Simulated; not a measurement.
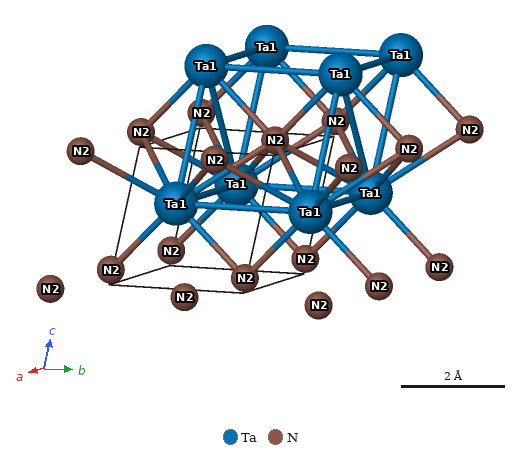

The input geometry (ball-and-stick view of the cell of the calculation, set on other vectors, repeated 2 × 2 × 2, seen slightly off an axis; atoms are numbered from 1 in the order of the input). An atom can appear more than once, as a periodic image.

# Single-point calculation, with input and output: TaN

- system: TaN (Pm, 2 atoms in the cell)
- method: DFT PBEsol, scalar-relativistic, plane waves, PAW, no spin polarisation

The structure derives from an entry of the Crystallography Open Database. It belongs to a series of runs on one base structure; here: atom 2 (N) moved by (-0.300, +0.000) A along [1 1 0] and z. Figures and captions count atoms from 1; the log counts them from 0 in places.

Log
```
Engine: dft, x86_64-unknown-linux-gnu
Pseudopotentials: kind: paw
Pseudopotential: Ta, paw, valence charge 13, recommended cutoff 420 eV (normal), Ta.paw
Pseudopotential: N, paw, valence charge 5, recommended cutoff 420 eV (normal), N.paw
Functional definition: PBEsol
  exchange = pbesol_x
  correlation = pbesol_c
Crystal: 2 atoms, lattice volume = 21.256 Å³
Basis set: ecut = 420 eV, 405 PW (Γ), exchange–correlation on 40×40×40 points (8 copies of the dense FFT grid, shifted against one another)
Bands: 13, of which v1, the nominal top of the filled ones, is band 9 counted from 1 (8 counted from 0)
Symmetry: 2 space group operations
Space group: Pm (ITA 6), of the structure as read, at distance tolerance 2.8e-5 Å
k-points: 3190 of 11520 (time reversal used)
Non-local potential: Ta, projectors of the file, l = 0: 3, l = 1: 2, l = 2: 2, l = 3: 1
Non-local potential: N, projectors of the file, l = 0: 2, l = 1: 2, l = 2: 1
PAW form: soft (Blöchl's): semilocal exchange-correlation on the pseudo side does not see the compensation charge
PAW frozen core: Ta, regenerated for the run's functional, and the local potential with it (the file was generated under x = pbe(κ = 0.804, μ = 0.2195149727645171), c = pbe(β = 0.06672455060314922))
PAW frozen core: N, regenerated for the run's functional, and the local potential with it (the file was generated under x = pbe(κ = 0.804, μ = 0.2195149727645171), c = pbe(β = 0.06672455060314922))
PAW one-centre angular grid: Ta, 590 points (default); XC on 64 Gauss nodes
PAW one-centre angular grid: N, 110 points (default); XC on 64 Gauss nodes
Initial density: superposition of atomic densities (neutral atoms: chi_scale 0, normalization atom), corrected by the library's trained network
Initial wavefunctions: pseudopotential atomic-orbital guess
Functional: x = pbesol(κ = 0.804, μ = 0.12345679012345678), c = pbesol(β = 0.046)
SCF iter   1: F=—  HF=-10187.009547 eV  |F-HF|=—  |Δ(HF+E_count)|=         —  Δρ=1.75e-2  dr2=5.76e-2  ethr=1.77e-3  ⟨swp⟩=5.3  Hψ=205431  notcnv=0
preconditioner: auto → none  [metal: Δε(μ)=0.003 eV  Ē_g=11.118 eV  σ=0.150 eV  W_gap=0.01  n_scr=8 (ndim 8)  ℏωp=25.5 eV  f_vac=0.000  D(μ)=0.14/eV (n_scr^D=0)  sad-step TF]
SCF iter   2: F=—  HF=-10187.002664 eV  |F-HF|=—  |Δ(HF+E_count)|=   6.88e-3  Δρ=1.04e-2  dr2=2.35e-2  ethr=3.20e-4  ⟨swp⟩=1.0  Hψ=66990  notcnv=0
SCF iter   3: F=—  HF=-10186.997462 eV  |F-HF|=—  |Δ(HF+E_count)|=   5.20e-3  Δρ=9.77e-4  dr2=1.21e-4  ethr=1.30e-4  ⟨swp⟩=2.0  Hψ=51599  notcnv=0
SCF iter   4: F=—  HF=-10186.997405 eV  |F-HF|=—  |Δ(HF+E_count)|=   5.64e-5  Δρ=1.96e-4  dr2=6.69e-6  ethr=6.70e-7  ⟨swp⟩=2.2  Hψ=67157  notcnv=0
SCF iter   5: F=—  HF=-10186.997426 eV  |F-HF|=—  |Δ(HF+E_count)|=   2.02e-5  Δρ=2.86e-5  dr2=1.16e-7  ethr=3.72e-8  ⟨swp⟩=2.6  Hψ=65146  notcnv=0
SCF iter   6: F=-10186.997426 eV  HF=-10186.997426 eV  |F-HF|=1.27e-9  |Δ(HF+E_count)|=   3.09e-8  Δρ=6.29e-6  dr2=4.32e-9  ethr=5.56e-10  ⟨swp⟩=9.6  Hψ=285315  notcnv=0
SCF 1 converged in 6 iterations: F = -10186.997426 eV  dr2 = 4.32e-9
  greatest PAW one-centre occupation: 1.000 electrons in one spin orbital (limit 2), on the Ta atom at site 0 (counted from 0), in its partial waves of l = 0
SCF converged after 6 iterations
Free energy (F): -10186.997426 eV
Harris-Foulkes:  -10186.997426 eV  (|F-HF|=1.27e-9)
Internal energy: -10186.995862 eV  (E = F + TS)
E sigma→0 (E₀):  -10186.996644 eV
Entropy (-TS):   -0.001564 eV (-0.782 meV/atom)
Fermi energy:    20.524621 eV
--- Per-component energies (eV) ---
  E_band       = -49.242900
  E_kinetic    = 502.115768
  E_local      = -610.600063  (includes V_loc(G=0)·N_el)
  E_nonlocal   = 63.706805
  E_hartree    = 206.872838
  E_xc         = -278.597654
  E_vxc        = -282.554759  (∫ρ·V_xc dr)
  E_paw        = -8395.969610  (= ΣΔE_a)
  E_vpaw       = -135.655906  (= ΣTr[D̂ρ^β])
  E_aug_tail   = 0.000213  (compensation charges beyond the density's cutoff)
  E_ewald      = -1674.765903
  E_core_change = 0.241745  (= ΣΔE_core)
  E_smearing   = -0.001564  (= −TS)
  E_closure    = 0.000000  (closes the sum)
  Σ components = -10186.997426   (vs F -10186.997426, Δ=0.00e0)
--- Forces (eV/Å), atoms counted from 1 ---
  atom   1  Ta    -3.50376648    -2.72406786     0.00000000
  atom   2  N      3.50377855     2.72407690     0.00000000
  max |Σ_I F_I| component: 1.21e-5 eV/Å
--- Stress (GPa, compression-positive) ---
       14.459303       6.960732       0.000000
        6.960734       5.269964       0.000000
        0.000000       0.000000      22.813021
  P = ⅓ Tr σ = 14.1808 GPa (141.808 kbar)
--- Band table (eV; the first three rows and the last of 3190) ---
  k-point 0: bands = ["-47.9069", "-14.3244", "-14.0278", "-14.0078", "2.5571", "14.9535", "15.5722", "17.1151", "17.4263", "21.0819", "24.0236", "24.4823", "24.7300"]
  k-point 1: bands = ["-47.9056", "-14.3523", "-14.0247", "-14.0059", "2.6134", "14.8976", "15.6035", "16.9002", "17.6587", "21.0306", "23.7094", "24.5541", "24.8837"]
  k-point 2: bands = ["-47.9016", "-14.4320", "-14.0163", "-14.0003", "2.7784", "14.7001", "15.7016", "16.6203", "18.0287", "20.8720", "23.4175", "24.1982", "25.0325"]
  k-point 3189: bands = ["-47.7707", "-15.0763", "-14.9306", "-14.1485", "4.6246", "13.1150", "13.8207", "15.0483", "19.9945", "23.3125", "25.7222", "26.4959", "27.7057"]
```

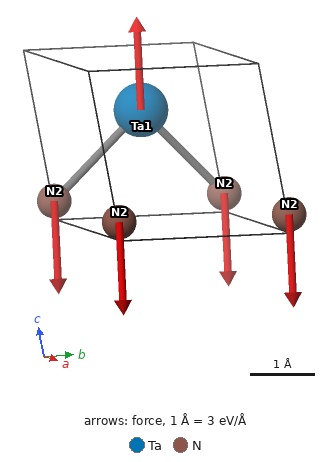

Forces on the atoms as red arrows (ball-and-stick view of the cell of the calculation, set on other vectors, seen slightly off an axis; atoms are numbered from 1 in the order of the input). The largest act on N2 (4.44 eV/Å); Ta1 (4.44 eV/Å). The geometry is not a stationary point of this energy.

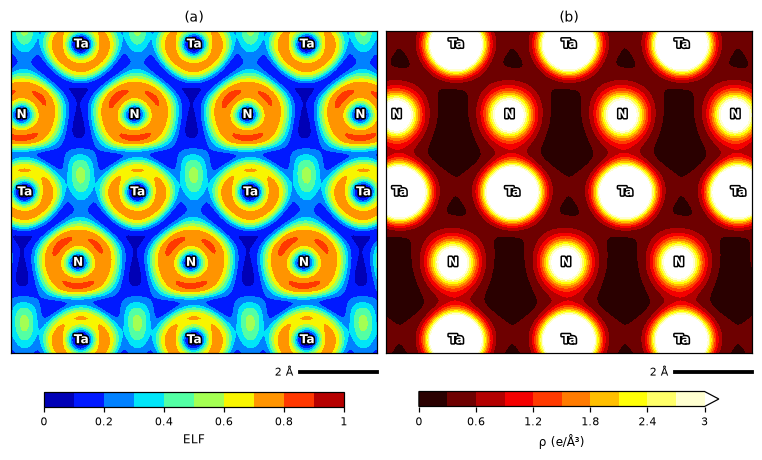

(a) ELF; (b) valence charge density (pseudo) on the (011) plane of the conventional cell. Ta–N (2.01 Å): the density is about 0.91 e/Å³ at the midpoint; the ELF peaks at about 0.80 in the valence shell of N, 0.6 Å from its nucleus, and drops to about 0.25 between the two atoms; no shared pair; the contact is polar. Ta–N (2.29 Å): the density is about 0.47 e/Å³ at the midpoint; the ELF is about 0.15 at the midpoint; no shared pair; the contact is polar. Ta–Ta (2.92 Å): the density is about 0.31 e/Å³ at the midpoint; the ELF is about 0.40 at the midpoint (no shared electron pair). Away from the nuclei the density in this plane falls to 0.13 e/Å³ at its lowest. The strong features right at Ta lie inside the PAW spheres (semicore, d or f shells) and say nothing about bonding. The plotted fields are those of the smooth pseudo-waves, so they aren't physical inside the PAW spheres.

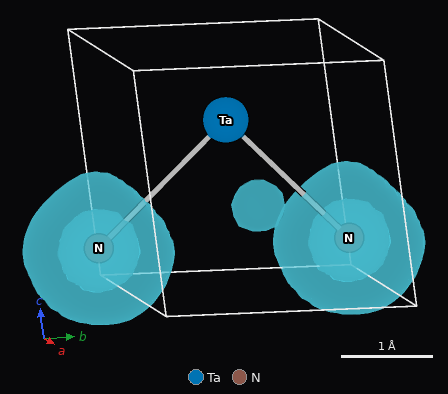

Isosurface of the electron localisation function at 0.7 (cyan), seen slightly off an axis. Only the valence region is drawn (cores and ρ < 0.01 e/Å³ removed). Sticks mark near contacts. The outline is the cell set on symmetry axes. Values along some short contacts: Ta–N (2.01 Å): the ELF peaks at about 0.80 in the valence shell of N, 0.6 Å from its nucleus, and drops to about 0.25 between the two atoms (no shared pair; the contact is polar). Ta–Ta (2.87 Å): the ELF is about 0.25 at the midpoint (no localised pair between them).

This output came from the following input.

The input
```yaml
crystal:
  lattice:
    - [2.9239890448, 0.0, 0.0]
    - [-1.4619945224, 2.5322487931, 0.0]
    - [0.0, 0.0, 2.8707276426]
  atoms:
    - { symbol: Ta, position: [0.3333333333, 0.6666666667, 0.5] }
    - { symbol: "N", position: [-0.1144349436, -0.0837721929, 0.0] }
basis:
  ecutwfc: 420
kpoints:
  mp_grid: { grid: [24, 24, 20] }
hamiltonian:
  xc: pbesol
scf:
  occupations: { method: gaussian, width: 0.15 }
output:
  forces: true
  stress: true
  eigenvalues: true
  write_density: true
  write_potential: true
  elf: true
  volumetric_format: npy
```

Run as:
```bash
dft run input.yaml --threads 2 --pin off --max-ram 5120MiB --backend cpu --events-out ev --progress --plain --runs-dir out
```

Key numbers

- outcome: converged
- space group (tolerance 0.01 Å): Pm (6)
- electrons treated: 18
- free energy: −10186.9974 eV
- Fermi energy: 20.525 eV
- gap on the k-point mesh: none (metallic)
- pressure: 14.18 GPa
- largest force (length of the vector): 4.438 eV/Å
- hardware: 2 threads of AMD EPYC (Zen 3), 32 GiB of memory available, shared host
- wall time: 37 s (CPU time 74 s)
- peak memory: 1.3 GiB

Notes

Spin–orbit coupling is left out, which matters for Ta.
